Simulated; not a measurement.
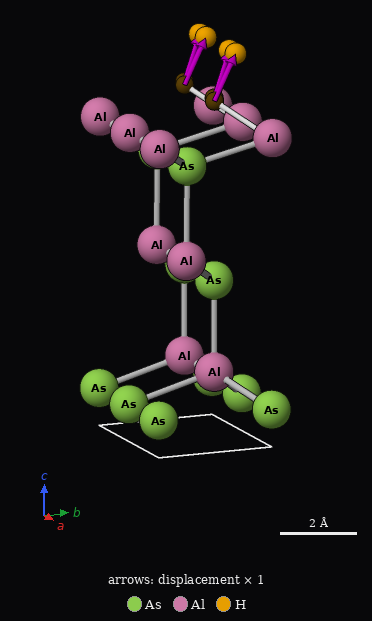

A constrained relaxation of a slab of composition Al3As3H2 (cut from the F-43m phase). The starting structure is drawn faded, the final one solid; purple arrows show the displacements, at their true length.

Style: ball-and-stick. Shown: the 2 × 1 repeat of the cell, outlined in the plane, without the vacuum, slightly off an axis.

Case: H2 put at a hollow As-As-As site. The slab is the (1 1 1) face of AlAs with H2 on it. 3 atoms are held fixed.

These are results of DFT PBEsol, scalar-relativistic, plane waves, PAW, not measurements. Set-up: plane-wave cutoff 420 eV; k-point mesh 9 × 9 × 1; occupations gaussian; smearing width 0.05 eV; no spin polarisation; dipole correction; atoms relaxed in a fixed cell; force threshold 0.03 eV/Å; at most 70 steps.

> Which element moves most?

Hydrogen: up to 1.42 Å, against 0.03 Å for aluminium.

> Describe the change and its energy.

The largest move is that of an H atom, 1.42 Å at 30° to the normal (+c side). Largest moves by element: H 1.42 Å, Al 0.03 Å, As 0.02 Å. The cell doesn't change. Some distances before and after: Al–H 2.026 → 2.726 Å, Al–As 2.578 → 2.547 Å, H–H 0.750 → 0.777 Å, Al–As 2.412 → 2.418 Å. The energy falls by 0.673 eV per cell of the calculation in 10 accepted moves (11 points after the start). The largest force component left free by the constraints goes from 1.6 to 0.016 eV/Å. 1 step only repeated the SCF at the same geometry. Cost: 2.8 min on 4 threads of Intel(R) Xeon(R) Platinum 8259CL CPU @ 2.50GHz (Skylake/Cascade Lake) (shared host), peak memory 1 GiB.

Limits of the set-up: the periodic images lie only 4.0 Å apart, so the values are limited by the cell's size.
